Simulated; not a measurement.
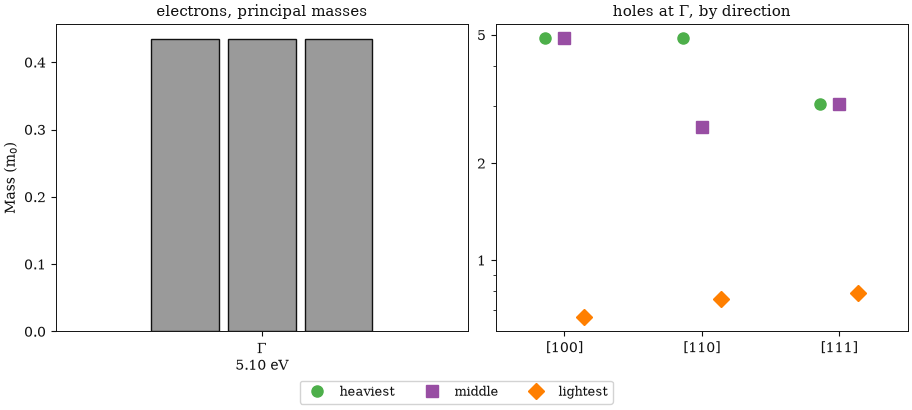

Effective masses at the band extrema of rocksalt KCl, space group Fm-3m (No. 225), 2 atoms in the primitive cell, in a cell relaxed beforehand (cubic a = 6.243 Å), in units of the free-electron mass, from finite differences of the levels. Left, the three principal masses of each conduction valley, with its energy above the valence top; right, the masses of the bands that meet at the valence top.

Level of theory: PBEsol, built-in PAW set, no spin polarisation, no spin-orbit coupling, 8×8×8 k mesh, 420 eV cutoff.

Q: What are the masses of the lowest valley?

A: It lies at Γ, 5.10 eV above the valence top, and is isotropic with m* = 0.435.

Q: How do the hole masses depend on direction?

A: Along [100] 4.88, 4.88 and 0.664; along [110] 4.88, 2.58 and 0.756; along [111] 3.06, 3.06 and 0.792.

The PAW data sets were made with another functional. LDA, GGA and most meta-GGA functionals understate gaps. Without spin-orbit coupling the bands that meet at the top aren't the heavy and light holes of experiment. An understated gap makes light masses too light.

Timing: the run behind this (2 atoms in its input) needed 2.1 s of wall time on one thread of Arm Neoverse V1, with a peak memory of 0.25 GiB. Launch command: `dft run input.yaml --threads 1 --pin off --max-ram 3072MiB --backend cpu --events-out ev --progress --plain --runs-dir out`. The host was shared, and the program was a development build.
